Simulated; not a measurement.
TlIn$_{23}$P$_{24}$ (cell with a defect)

```yaml
crystal:
  lattice:
    - [4.20628, 7.28548, 6.90505]
    - [-8.41255, 0.00000, 6.90505]
    - [4.20628, -7.28548, 6.90505]
  atoms:
    - { symbol: Tl, position: [0.33344, 0.50010, 0.66677] }
    - { symbol: In, position: [0.66669, 0.83335, 0.00002] }
    - { symbol: In, position: [0.50053, 0.66724, 0.33288] }
    - { symbol: In, position: [0.50057, 0.16621, 0.83386] }
    - { symbol: In, position: [0.33337, 0.00031, 0.16655] }
    - { symbol: In, position: [0.66729, 0.33293, 0.49955] }
    - { symbol: In, position: [0.99955, 0.66720, 0.83391] }
    - { symbol: In, position: [0.83322, 0.50004, 0.16697] }
    - { symbol: In, position: [0.16622, 0.83396, 0.49959] }
    - { symbol: In, position: [0.83364, 0.99989, 0.66670] }
    - { symbol: In, position: [0.16626, 0.33289, 0.00063] }
    - { symbol: In, position: [0.00019, 0.16686, 0.33353] }
    - { symbol: In, position: [0.16626, 0.49985, 0.33246] }
    - { symbol: In, position: [0.50044, 0.83423, 0.66670] }
    - { symbol: In, position: [0.33337, 0.66711, 0.00090] }
    - { symbol: In, position: [0.33318, 0.16579, 0.49959] }
    - { symbol: In, position: [0.16684, 0.00005, 0.83336] }
    - { symbol: In, position: [0.50003, 0.33351, 0.16672] }
    - { symbol: In, position: [0.83339, 0.66670, 0.50018] }
    - { symbol: In, position: [0.66757, 0.50004, 0.83377] }
    - { symbol: In, position: [0.00002, 0.83346, 0.16666] }
    - { symbol: In, position: [0.66679, 0.00000, 0.33336] }
    - { symbol: In, position: [0.99913, 0.33293, 0.66652] }
    - { symbol: In, position: [0.83333, 0.16669, 0.00013] }
    - { symbol: P, position: [0.46054, 0.62720, 0.79387] }
    - { symbol: P, position: [0.79155, 0.95822, 0.12489] }
    - { symbol: P, position: [0.62503, 0.79166, 0.45844] }
    - { symbol: P, position: [0.62500, 0.29177, 0.95836] }
    - { symbol: P, position: [0.45839, 0.12490, 0.29127] }
    - { symbol: P, position: [0.79109, 0.45829, 0.62471] }
    - { symbol: P, position: [0.12510, 0.79169, 0.95833] }
    - { symbol: P, position: [0.95793, 0.62506, 0.29156] }
    - { symbol: P, position: [0.29137, 0.95776, 0.62496] }
    - { symbol: P, position: [0.95823, 0.12460, 0.79173] }
    - { symbol: P, position: [0.29162, 0.45804, 0.12442] }
    - { symbol: P, position: [0.12512, 0.29178, 0.45845] }
    - { symbol: P, position: [0.29083, 0.62709, 0.45438] }
    - { symbol: P, position: [0.62560, 0.95831, 0.79179] }
    - { symbol: P, position: [0.45846, 0.79227, 0.12497] }
    - { symbol: P, position: [0.46042, 0.28771, 0.62416] }
    - { symbol: P, position: [0.29173, 0.12504, 0.95809] }
    - { symbol: P, position: [0.62476, 0.45840, 0.29171] }
    - { symbol: P, position: [0.95837, 0.79142, 0.62506] }
    - { symbol: P, position: [0.79164, 0.62513, 0.95893] }
    - { symbol: P, position: [0.12485, 0.95881, 0.29120] }
    - { symbol: P, position: [0.79214, 0.12454, 0.45818] }
    - { symbol: P, position: [0.12105, 0.45749, 0.79376] }
    - { symbol: P, position: [0.95787, 0.29151, 0.12547] }
```

All numbers below come from DFT PBE, scalar-relativistic, plane waves, PAW.

The density is the valence pseudo-density of a PAW calculation; it isn't the true density close to the nuclei.

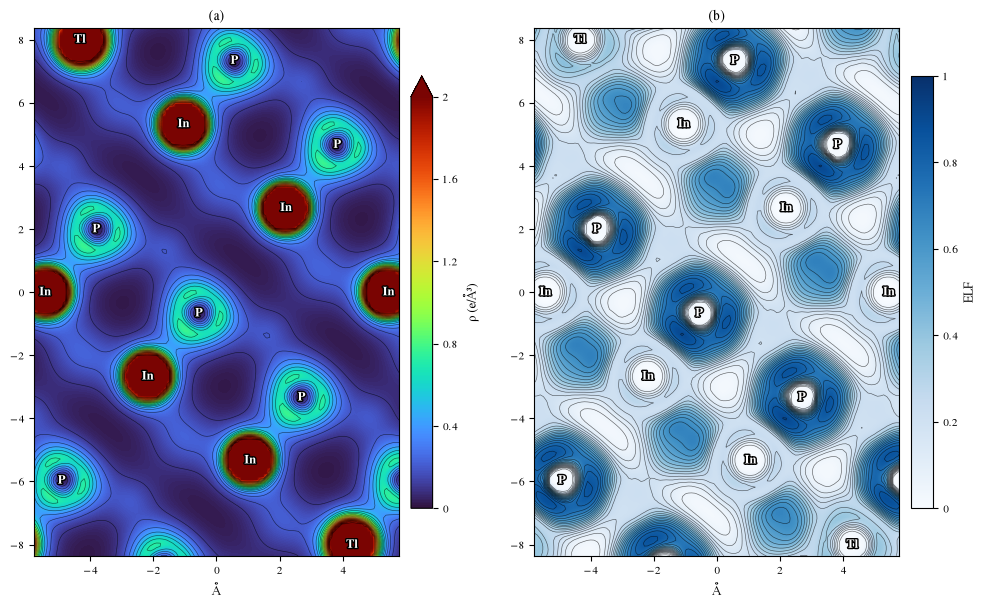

Figure 1. (a) valence charge density (pseudo); (b) electron localisation function on the (011̄) plane of the calculation cell.

> Describe what can be read from this map.

The plane passes through Tl, In and P nuclei. In–P (2.59 Å): ρ is about 0.42 e/Å³ halfway; the ELF peaks at about 0.90 in the valence shell of P, 0.9 Å from its nucleus, and is about 0.55 at the midpoint. Between the atoms the lowest density in this plane is 0.02 e/Å³.

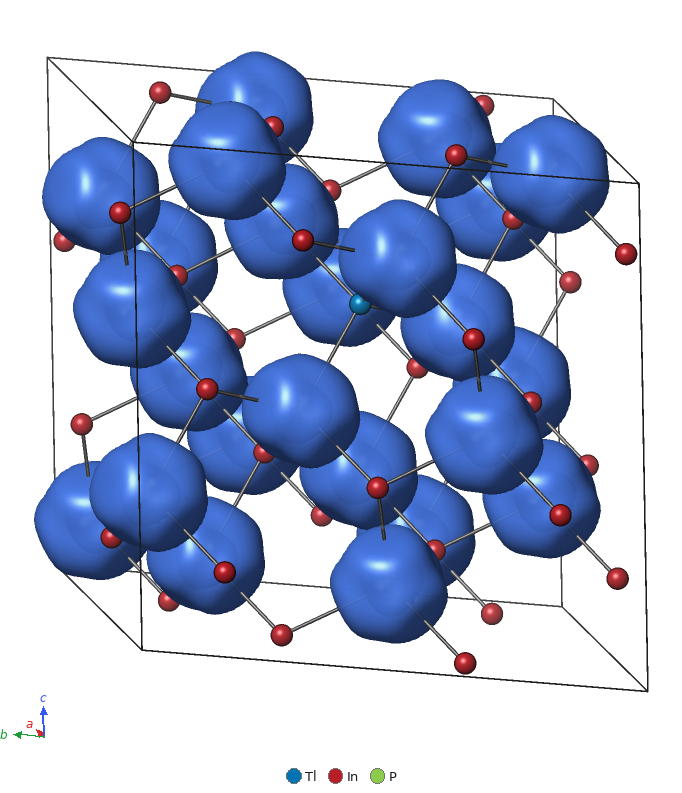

Figure 2. Isosurface of the electron localisation function at 0.7 (blue), seen at an oblique angle. Core shells and regions of very low density are left out. Sticks mark near contacts.

> What do the ELF domains correspond to?

At this value the surface marks out 24 regions wrapped around P (the valence shell of each), counted in one cell of 48 atoms. Regions shared between cells count once. Profiles from the grid: In–P (2.57 Å): the ELF peaks at about 0.90 in the valence shell of P, 0.9 Å from its nucleus, and is about 0.55 at the midpoint. Tl–P (2.63 Å): the ELF peaks at about 0.90 in the valence shell of P, 0.8 Å from its nucleus, and is about 0.45 at the midpoint.

> Does the calculation make it a metal, or give it a gap?

It is gapped, with a Kohn–Sham gap of 1.4 eV on the k-point mesh, an upper bound to the gap of this method.

A run of the PBE relaxation behind this (48 atoms in its input) took 2.2 min of wall time on 4 threads of Arm Neoverse V2, with a peak memory of 3.2 GiB. Command: `dft run input.yaml --threads 4 --pin off --max-ram 6144MiB --backend cpu --events-out ev --progress --plain --runs-dir out`. The host was shared with other jobs. The program was a development build.
